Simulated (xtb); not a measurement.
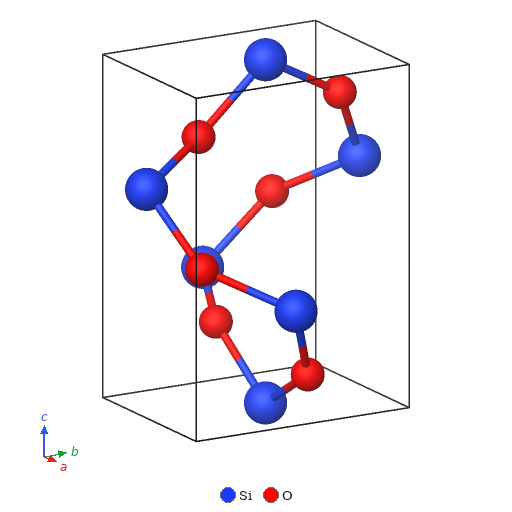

System: SiO₂, space group P3_221 (No. 154). The picture shows the conventional cell.

The given structure:
```xyz
9
Lattice="4.9166 0.0000 0.0000 -2.4583 4.2579 0.0000 0.0000 0.0000 5.4316" Properties=species:S:1:pos:R:3 pbc="T T T"
Si    2.3049    0.0000    3.6211
Si    1.3058    2.2618    0.0000
Si   -1.1524    1.9961    1.8105
O     3.2409    0.6154    2.4561
O     2.7632    2.4989    0.6455
O     1.3708    1.1435    4.2666
O     0.3049    1.7589    1.1650
O     0.7826    3.6424    4.7861
O    -1.0875    3.1144    2.9756
```

Method: interatomic potential or force field; energies at scaled volumes of the given cell, shape and fractions fixed, counted from the fit's minimum, third-order Birch-Murnaghan fit (xtb 6.7.1).

method GFN-FF; potentials GFN FF.

Predict the energy against volume. The volume takes the values 11.88, 12.13, 12.38, 12.63, 12.89, 13.14, 13.39 Å³/atom.

A third-order Birch–Murnaghan fit gives V0 = 13.15 Å³/atom, B0 = 119 GPa and B′ = 3.1. The energy is 52.94 meV/atom at volume 11.88 Å³/atom and 1.57 meV/atom at 13.39 Å³/atom; the lowest computed point is at volume 13.14 Å³/atom (0.00 meV/atom), and no other minimum shows.

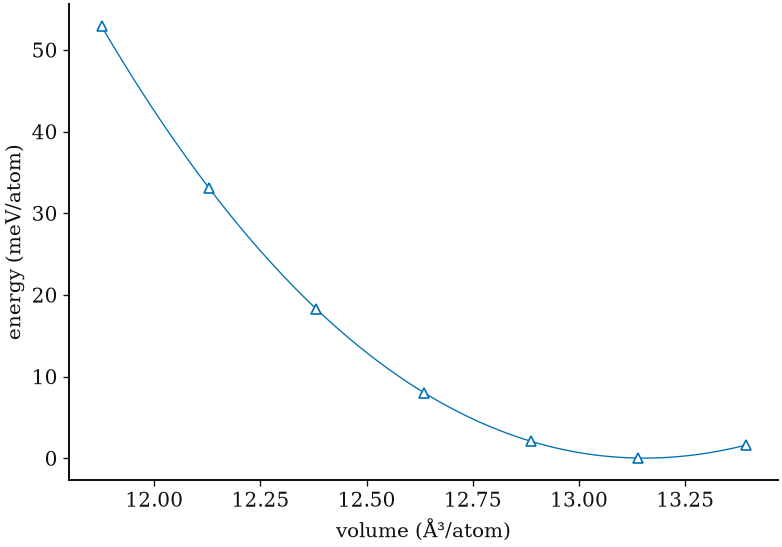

Note: periodic GFN-FF energy per atom depends on the supercell; the atomic fractions, and in a volume scan the shape, are frozen while scaling, which makes layered, chain and framework solids too stiff.

Run time: the xtb run behind this took 2 s (wall time) on one thread of Intel Xeon at 2.5 GHz (Skylake/Cascade Lake). Launch command: `xtb POSCAR --gfnff --grad`. The host was shared with other jobs, which can slow a run.
